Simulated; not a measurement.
TlF, space group I4/mmm (No. 139), a = 3.771 Å, b = 3.771 Å, c = 6.115 Å, α = 90.00°, β = 90.00°, γ = 90.00°

| site | Wyckoff | x | y | z |
| --- | --- | --- | --- | --- |
| Tl | 2a | 0.0000 | 0.0000 | 0.0000 |
| F | 2b | 0.5000 | 0.5000 | 0.0000 |

Source: a calculation's input that goes back to an entry of the Crystallography Open Database (an earlier step may have relaxed or displaced it).

Describe the coordination of Tl.

Answer. TlF6: a slightly distorted octahedron (coordination number 6, S = 0.43; next best trigonal prism, S = 17.1). Bonds: 4 × Tl–F 2.67 Å and 2 × Tl–F 3.06 Å. The next neighbour, not counted, lies at 3.77 Å.

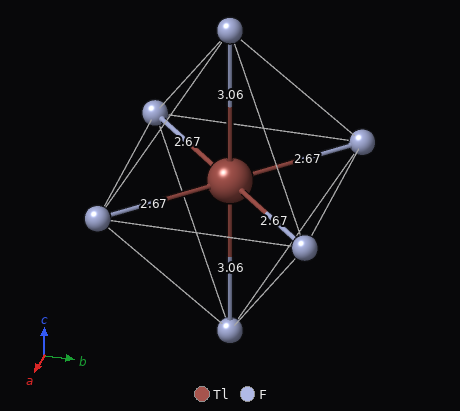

The polyhedron about Tl. Shape measures S are computed against regular polyhedra or, for capped shapes, the nearer of the equal-edge and equal-bond forms.

Cost: the PBEsol single point behind this (16 atoms in its input) took 4.8 s of wall time on 4 threads (processor not recorded). The program was a development build.
